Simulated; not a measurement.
**WS2: 7 runs along one coordinate**

System: WS2 (6 atoms in the cell).
Method: DFT PBE+D3(BJ), scalar-relativistic, plane waves, PAW, no spin polarisation.

The 7 runs differ only in the geometry, by a shift of atoms along one path in a fixed cell. The shift s is measured from run 4: S4 moves along the Cartesian direction (−1.00, 0.00, 0.00), and W1 and S6 with it in fixed proportion. The structure derives from an entry of the Crystallography Open Database.

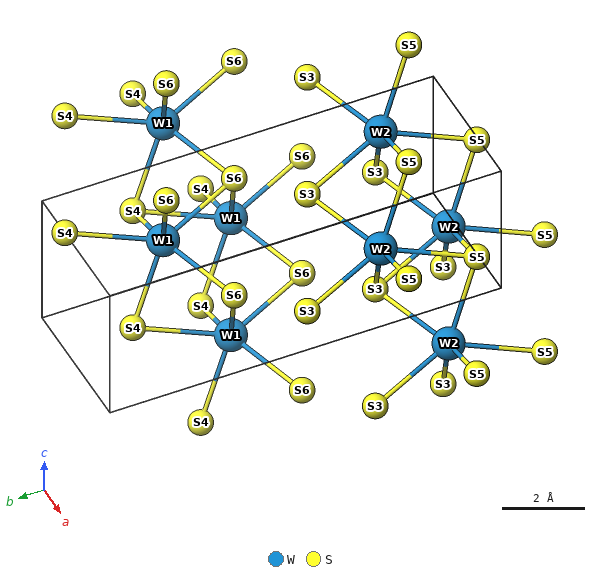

Figure 1. The structure of run 4 (ball-and-stick view of the cell of the calculation, set on other vectors, repeated 2 × 1 × 2, seen at an oblique angle; bonded neighbours outside the cell are drawn too; atoms are numbered from 1 in the order of the input). An atom can appear more than once, as a periodic image.

### Input of run 4
```yaml
crystal:
  lattice:
    - [3.1542061832, 0.0, 0.0]
    - [-1.5771030916, 2.7316226834, 0.0]
    - [0.0, 0.0, 12.1399091344]
  atoms:
    - { symbol: W, position: [0.3250893992, 0.6666666667, 0.25] }
    - { symbol: W, position: [0.6666427055, 0.3333333333, 0.75] }
    - { symbol: S, position: [0.3332606423, 0.6666666667, 0.6202874207] }
    - { symbol: S, position: [0.6904444401, 0.3333333333, 0.1202874207] }
    - { symbol: S, position: [0.3332606423, 0.6666666667, 0.8797125793] }
    - { symbol: S, position: [0.6904444401, 0.3333333333, 0.3797125793] }
basis:
  ecutwfc: 420
kpoints:
  mp_grid: { grid: [12, 12, 4] }
hamiltonian:
  xc: pbe
  dispersion: d3bj
scf:
  occupations: { method: gaussian, width: 0.05 }
output:
  forces: true
  stress: true
  eigenvalues: true
```

Command:
```bash
dft run input.yaml --threads 2 --pin off --max-ram 5120MiB --backend cpu --events-out ev --progress --plain --runs-dir out
```

Lattice vectors (Å) and fractional positions of run 4:
```
   3.154206    0.000000    0.000000
  -1.577103    2.731623    0.000000
   0.000000    0.000000   12.139909
W   0.325089  0.666667  0.250000
W   0.666643  0.333333  0.750000
S   0.333261  0.666667  0.620287
S   0.690444  0.333333  0.120287
S   0.333261  0.666667  0.879713
S   0.690444  0.333333  0.379713
```

Run 6 differs from it as follows:
```diff
-    - { symbol: W, position: [0.3250893992, 0.6666666667, 0.25] }
-    - { symbol: W, position: [0.6666427055, 0.3333333333, 0.75] }
-    - { symbol: S, position: [0.3332606423, 0.6666666667, 0.6202874207] }
-    - { symbol: S, position: [0.6904444401, 0.3333333333, 0.1202874207] }
-    - { symbol: S, position: [0.3332606423, 0.6666666667, 0.8797125793] }
-    - { symbol: S, position: [0.6904444401, 0.3333333333, 0.3797125793] }
+    - { symbol: W, position: [0.3305853553, 0.6666666667, 0.25] }
+    - { symbol: W, position: [0.6666586796, 0.3333333333, 0.75] }
+    - { symbol: S, position: [0.333309103, 0.6666666667, 0.6202874207] }
+    - { symbol: S, position: [0.6745925911, 0.3333333333, 0.1202874207] }
+    - { symbol: S, position: [0.333309103, 0.6666666667, 0.8797125793] }
+    - { symbol: S, position: [0.6745925911, 0.3333333333, 0.3797125793] }
```

### Results, with one run withheld

| run | shift s of S4 (Å) | free energy per atom, from the lowest run given (meV) | pressure (GPa) | gap on the mesh (eV) | force along the path (eV/Å) |
| --- | --- | --- | --- | --- | --- |
| 1 | −0.1000 | 89.12 | 1.98 | 0.86 | 6.513 |
| 2 | −0.0750 | 63.76 | 1.46 | 0.85 | 5.654 |
| 3 | −0.0500 | 42.06 | 1.01 | 0.84 | 4.760 |
| 4 | 0.0000 | 10.09 | 0.36 | 0.85 | 2.898 |
| 5 | 0.0250 | 0.00 | 0.15 | 0.86 | 1.941 |
| 6 | 0.0500 | ? | ? | ? | ? |
| 7 | 0.1750 | 24.13 | 0.64 | 0.84 | −3.840 |

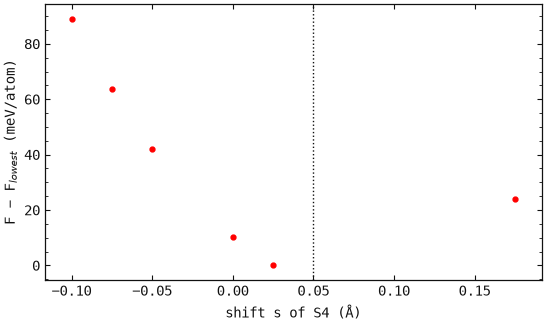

Figure 2. Free energy per atom of the runs given; the dotted line marks run 6.

Estimate the energy of run 6 from the others.

A cubic polynomial in the coordinate, fitted to the 6 runs given, misses them by at most 0.03 meV per atom. With x = s + 0.0042, it reads F = 12.214 − 510.48 x + 3110.8 x² + 607.99 x³ (meV per atom). At run 6 it gives −6.22 meV per atom, and the run itself gives −6.07. The slope of the fit gives a force −dF/ds of 1.007 eV/Å along the path (summed over the atoms that move), and the printed forces give 0.973 eV/Å. The fit has its minimum at s = 0.0760 Å. The gap on the mesh lies between 0.84 eV (run 3) and 0.87 eV (run 6); run 6 has 0.87 eV. These are gaps of this functional on this mesh, which can miss the band edges; they aren't the measured gap.

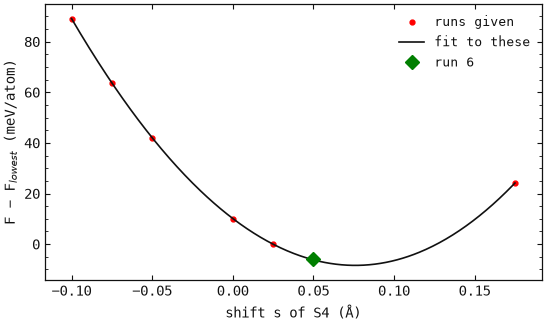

Figure 3. The fit and the withheld run.

### Output, shortened to warnings, some set-up lines, iterations and results (run 6)
```
Basis set: ecut = 420 eV, 2033 PW (Γ), exchange–correlation on 48×48×180 points (8 copies of the dense FFT grid, shifted against one another)
Symmetry: 2 space group operations
k-points: 222 of 576 (time reversal used)
Initial density: superposition of atomic densities (neutral atoms: chi_scale 0, normalization atom), corrected by the library's trained network
[...]
SCF iter   1: F=—  HF=-24385.297849 eV  |F-HF|=—  |Δ(HF+E_count)|=         —  Δρ=5.15e-3  dr2=1.04e-2  ethr=1.77e-3  ⟨swp⟩=6.2  Hψ=33231  notcnv=0
SCF iter   2: F=—  HF=-24385.303362 eV  |F-HF|=—  |Δ(HF+E_count)|=   5.51e-3  Δρ=2.85e-3  dr2=2.48e-3  ethr=1.99e-5  ⟨swp⟩=2.0  Hψ=11431  notcnv=0  defer=17
SCF iter   3: F=—  HF=-24385.307737 eV  |F-HF|=—  |Δ(HF+E_count)|=   4.38e-3  Δρ=7.63e-4  dr2=3.81e-4  ethr=4.76e-6  ⟨swp⟩=2.0  Hψ=9954  notcnv=0  defer=17
SCF iter   4: F=—  HF=-24385.307966 eV  |F-HF|=—  |Δ(HF+E_count)|=   2.29e-4  Δρ=9.77e-5  dr2=1.92e-5  ethr=7.33e-7  ⟨swp⟩=2.0  Hψ=9907  notcnv=0  defer=17
SCF iter   5: F=—  HF=-24385.308028 eV  |F-HF|=—  |Δ(HF+E_count)|=   6.14e-5  Δρ=3.36e-5  dr2=1.35e-6  ethr=3.70e-8  ⟨swp⟩=2.0  Hψ=9861  notcnv=0  defer=17
SCF iter   6: F=—  HF=-24385.308028 eV  |F-HF|=—  |Δ(HF+E_count)|=   7.69e-7  Δρ=9.52e-6  dr2=1.13e-7  ethr=2.59e-9  ⟨swp⟩=2.0  Hψ=10426  notcnv=0  defer=17
SCF iter   7: F=-24385.308029 eV  HF=-24385.308029 eV  |F-HF|=1.63e-8  |Δ(HF+E_count)|=   8.62e-8  Δρ=3.18e-6  dr2=2.45e-8  ethr=1.92e-10  ⟨swp⟩=9.3  Hψ=30471  notcnv=0
SCF 1 converged in 7 iterations: F = -24385.308029 eV  dr2 = 2.45e-8
SCF converged after 7 iterations
Free energy (F): -24385.308029 eV
Harris-Foulkes:  -24385.308029 eV  (|F-HF|=1.63e-8)
Internal energy: -24385.308029 eV  (E = F + TS)
E sigma→0 (E₀):  -24385.308029 eV
Fermi energy:    12.506517 eV
--- Per-component energies (eV) ---
  E_band       = -357.300745
  E_kinetic    = 1334.655376
  E_local      = -3359.603526  (includes V_loc(G=0)·N_el)
  E_nonlocal   = 114.832844
  E_hartree    = 1327.221718
  E_xc         = -925.246852
  E_vxc        = -831.362112  (∫ρ·V_xc dr)
  E_paw        = -19526.338359  (= ΣΔE_a)
  E_vpaw       = -270.268389  (= ΣTr[D̂ρ^β])
  E_aug_tail   = -0.000122  (compensation charges beyond the density's cutoff)
  E_ewald      = -3348.217668
  E_disp       = -2.611440  (pairwise vdW)
  E_smearing   = -0.000000  (= −TS)
  E_closure    = 0.000000  (closes the sum)
  Σ components = -24385.308029   (vs F -24385.308029, Δ=0.00e0)
--- Forces (eV/Å), atoms counted from 1 ---
  atom   1  W      0.71921665     0.00598084     0.00000000
  atom   2  W      0.00160029     0.00005615     0.00000000
  atom   3  S      0.00135562    -0.00002248     0.00075462
  atom   4  S     -0.36176462    -0.00299605    -0.01403016
  atom   5  S      0.00135562    -0.00002248    -0.00075462
  atom   6  S     -0.36176462    -0.00299605     0.01403016
  max |Σ_I F_I| component: 1.06e-6 eV/Å
--- Stress (GPa, compression-positive) ---
        0.010406       0.377480       0.000000
        0.377480       0.015768       0.000000
        0.000000       0.000000       0.060559
  P = ⅓ Tr σ = 0.0289 GPa (0.289 kbar)
```

Notes: Spin–orbit coupling is left out, which matters for W.

Time and hardware: 7 timed runs behind this (PBE+D3(BJ) single point; inputs of 6 atoms) took 25 to 30 s of wall time each (median 26 s), on 2 threads of Arm Neoverse V2. The hosts were shared, and the program was a development build.
